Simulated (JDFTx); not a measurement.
**TlBr: band-structure run**

TlBr (Pm-3m, 2 atoms in the cell), computed with Kohn-Sham DFT of a periodic cell, r2SCAN, SG15-PBE-1.2, no spin polarisation (JDFTx 1.7.0 (patched build)).

The structure derives from an entry of the Crystallography Open Database.

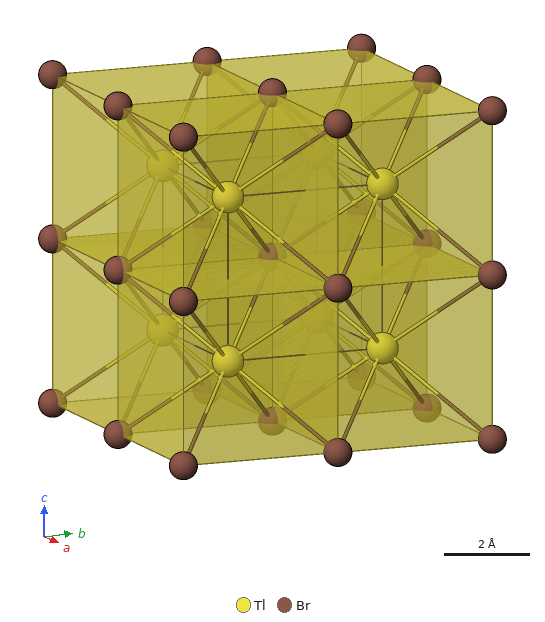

The structure (polyhedral view of the cell of the calculation, seen slightly off an axis; polyhedra are completed across the faces of the cell).

## The input
```
lattice \
    3.9800000000     0.0000000000     0.0000000000 \
    0.0000000000     3.9800000000     0.0000000000 \
    0.0000000000     0.0000000000     3.9800000000
latt-scale 1.889726124626 1.889726124626 1.889726124626
coords-type Lattice
ion Tl     0.0000000000     0.0000000000     0.0000000000 1
ion Br     0.5000000000     0.5000000000     0.5000000000 1

ion-species pseudo/Tl.upf
ion-species pseudo/Br.upf
elec-cutoff 40 320
elec-ex-corr mgga-x-r2scan mgga-c-r2scan
elec-smearing Fermi 0.0018374661
elec-n-bands 16
electronic-minimize nIterations 30 energyDiffThreshold 1e-06
davidson-band-ratio 1.3
forces-output-coords Cartesian
include path.kpoints
symmetries none
fix-electron-density run.$VAR

dump-name bands.$VAR
dump End Ecomponents EigStats BandEigs Kpoints Forces
```

## File path.kpoints
```
kpoint +0.0000000000 +0.0000000000 +0.0000000000 0.020000000000
kpoint +0.0000000000 +0.0833333333 +0.0000000000 0.020000000000
kpoint +0.0000000000 +0.1666666667 +0.0000000000 0.020000000000
kpoint +0.0000000000 +0.2500000000 +0.0000000000 0.020000000000
kpoint +0.0000000000 +0.3333333333 +0.0000000000 0.020000000000
kpoint +0.0000000000 +0.4166666667 +0.0000000000 0.020000000000
kpoint +0.0000000000 +0.5000000000 +0.0000000000 0.020000000000
kpoint +0.0833333333 +0.5000000000 +0.0000000000 0.020000000000
kpoint +0.1666666667 +0.5000000000 +0.0000000000 0.020000000000
kpoint +0.2500000000 +0.5000000000 +0.0000000000 0.020000000000
kpoint +0.3333333333 +0.5000000000 +0.0000000000 0.020000000000
kpoint +0.4166666667 +0.5000000000 +0.0000000000 0.020000000000
kpoint +0.5000000000 +0.5000000000 +0.0000000000 0.020000000000
kpoint +0.4444444444 +0.4444444444 +0.0000000000 0.020000000000
kpoint +0.3888888889 +0.3888888889 +0.0000000000 0.020000000000
kpoint +0.3333333333 +0.3333333333 +0.0000000000 0.020000000000
kpoint +0.2777777778 +0.2777777778 +0.0000000000 0.020000000000
kpoint +0.2222222222 +0.2222222222 +0.0000000000 0.020000000000
kpoint +0.1666666667 +0.1666666667 +0.0000000000 0.020000000000
kpoint +0.1111111111 +0.1111111111 +0.0000000000 0.020000000000
kpoint +0.0555555556 +0.0555555556 +0.0000000000 0.020000000000
kpoint +0.0000000000 +0.0000000000 +0.0000000000 0.020000000000
kpoint +0.0454545455 +0.0454545455 +0.0454545455 0.020000000000
kpoint +0.0909090909 +0.0909090909 +0.0909090909 0.020000000000
kpoint +0.1363636364 +0.1363636364 +0.1363636364 0.020000000000
kpoint +0.1818181818 +0.1818181818 +0.1818181818 0.020000000000
kpoint +0.2272727273 +0.2272727273 +0.2272727273 0.020000000000
kpoint +0.2727272727 +0.2727272727 +0.2727272727 0.020000000000
kpoint +0.3181818182 +0.3181818182 +0.3181818182 0.020000000000
kpoint +0.3636363636 +0.3636363636 +0.3636363636 0.020000000000
kpoint +0.4090909091 +0.4090909091 +0.4090909091 0.020000000000
kpoint +0.4545454545 +0.4545454545 +0.4545454545 0.020000000000
kpoint +0.5000000000 +0.5000000000 +0.5000000000 0.020000000000
kpoint +0.4500000000 +0.5000000000 +0.4500000000 0.020000000000
kpoint +0.4000000000 +0.5000000000 +0.4000000000 0.020000000000
kpoint +0.3500000000 +0.5000000000 +0.3500000000 0.020000000000
kpoint +0.3000000000 +0.5000000000 +0.3000000000 0.020000000000
kpoint +0.2500000000 +0.5000000000 +0.2500000000 0.020000000000
kpoint +0.2000000000 +0.5000000000 +0.2000000000 0.020000000000
kpoint +0.1500000000 +0.5000000000 +0.1500000000 0.020000000000
kpoint +0.1000000000 +0.5000000000 +0.1000000000 0.020000000000
kpoint +0.0500000000 +0.5000000000 +0.0500000000 0.020000000000
kpoint +0.0000000000 +0.5000000000 +0.0000000000 0.020000000000
kpoint +0.5000000000 +0.5000000000 +0.0000000000 0.020000000000
kpoint +0.5000000000 +0.5000000000 +0.0833333333 0.020000000000
kpoint +0.5000000000 +0.5000000000 +0.1666666667 0.020000000000
kpoint +0.5000000000 +0.5000000000 +0.2500000000 0.020000000000
kpoint +0.5000000000 +0.5000000000 +0.3333333333 0.020000000000
kpoint +0.5000000000 +0.5000000000 +0.4166666667 0.020000000000
kpoint +0.5000000000 +0.5000000000 +0.5000000000 0.020000000000
```

Launch command:
```bash
jdftx -c 1 -i bands.in -o bands.out
```

## What the program printed
```
*************** JDFTx 1.7.0 (patched build) ***************

Input parsed successfully to the following command list (including defaults):
[... the input with its defaults ...]

---------- Initializing the Grid ----------
R =
[      7.52111            0            0  ]
[            0      7.52111            0  ]
[            0            0      7.52111  ]
unit cell volume = 425.447
G =
[   0.835407          0          0  ]
[          0   0.835407          0  ]
[          0          0   0.835407  ]
Minimum fftbox size, Smin = [  64  64  64  ]
Chosen fftbox size, S = [  64  64  64  ]

---------- Initializing tighter grid for wavefunction operations ----------
R =
[      7.52111            0            0  ]
[            0      7.52111            0  ]
[            0            0      7.52111  ]
unit cell volume = 425.447
G =
[   0.835407          0          0  ]
[          0   0.835407          0  ]
[          0          0   0.835407  ]
Minimum fftbox size, Smin = [  44  44  44  ]
Chosen fftbox size, S = [  48  48  48  ]

---------- Exchange Correlation functional ----------
Initialized LibXC exchange functional 'Re-regularized SCAN exchange by Furness et al'
Initialized LibXC correlation functional 'Re-regularized SCAN correlation by Furness et al'

---------- Setting up pseudopotentials ----------
Width of ionic core gaussian charges (only for fluid interactions / plotting) set to 0

Reading pseudopotential file 'pseudo/Tl.upf':
  'Tl' pseudopotential, 'PBE' functional
  Generated using ONCVPSP code by D. R. Hamann
  13 valence electrons, 0 orbitals, 8 projectors, 602 radial grid points, with lMax = 3
  Core radius for overlap checks: 2.78 bohrs.

Reading pseudopotential file 'pseudo/Br.upf':
  'Br' pseudopotential, 'PBE' functional
  Generated using ONCVPSP code by D. R. Hamann
  7 valence electrons, 0 orbitals, 6 projectors, 602 radial grid points, with lMax = 2
  Core radius for overlap checks: 2.33 bohrs.

Initialized 2 species with 2 total atoms.

Folded 50 k-points by 1x1x1 to 50 k-points.

---------- Setting up k-points, bands, fillings ----------
No reducable k-points.
Computing the number of bands and number of electrons
Calculating initial fillings.
nElectrons:  20.000000   nBands: 16   nStates: 50

----- Setting up reduced wavefunction bases (one per k-point) -----
average nbasis = 5136.580 , ideal nbasis = 5140.789

---------- Setting up ewald sum ----------
Optimum gaussian width for ewald sums = 2.673132 bohr.
Real space sum over 1331 unit cells with max indices [  5  5  5  ]
Reciprocal space sum over 2197 terms with max indices [  6  6  6  ]

---------- Allocating electronic variables ----------
Reading n from file 'run.n' ... done
Reading tau from file 'run.tau' ... done
Initializing wave functions:  (No orbitals for LCAO)  bandwidth-limited random numbers

----------- Band structure minimization -------------
Minimization will be done independently for each quantum number.

---- Minimization of quantum number:     0  [ +0.0000000 +0.0000000 +0.0000000 ]  0.040000000 ----
BandDavidson: Iter:   0  Eband: +0.337642568287052
BandDavidson: Iter:   1  Eband: +0.211083897012414  dEband: -1.265587e-01
BandDavidson: Iter:   2  Eband: +0.133751757929816  dEband: -7.733214e-02
BandDavidson: Iter:   3  Eband: +0.103749176269781  dEband: -3.000258e-02
[... 930 lines of inner loops ...]
BandDavidson: Iter:  15  Eband: +0.090363400613795  dEband: -1.460604e-06
BandDavidson: Iter:  16  Eband: +0.090362520473785  dEband: -8.801400e-07
BandDavidson: Converged (dEband<1.000000e-06)
	FillingsUpdate:  mu: +0.230517964  nElectrons: 20.000000

Dumping 'bands.eigStats' ...
	eMin: -0.332416 at state 21 ( [ +0.000000 +0.000000 +0.000000 ] spin 0 )
	HOMO: +0.186935 at state 42 ( [ +0.000000 +0.500000 +0.000000 ] spin 0 )
	mu  : +0.230518
	LUMO: +0.273818 at state 6 ( [ +0.000000 +0.500000 +0.000000 ] spin 0 )
	eMax: +0.709222 at state 6 ( [ +0.000000 +0.500000 +0.000000 ] spin 0 )
	HOMO-LUMO gap: +0.086884
	Optical gap  : +0.086884 at state 42 ( [ +0.000000 +0.500000 +0.000000 ] spin 0 )
Done!
```

## Results in brief

```json
{"quantity": "outcome", "value": "converged"}
{"quantity": "space group (tolerance 0.01 Å)", "value": "Pm-3m (221)"}
{"quantity": "electrons treated", "value": "20"}
{"quantity": "gap on the band path", "value": "2.36 eV"}
{"quantity": "hardware", "value": "1 thread of Arm Neoverse V1, 24 GiB of memory available, shared host"}
{"quantity": "wall time", "value": "4.7 min"}
{"quantity": "peak memory", "value": "0.14 GiB"}
```

Points of doubt noted for this run: coarse mesh; metagga forces on grid. Spin–orbit coupling is left out, which matters for Tl. The k-point mesh is coarse for a cell of this size, so the results may not be converged.
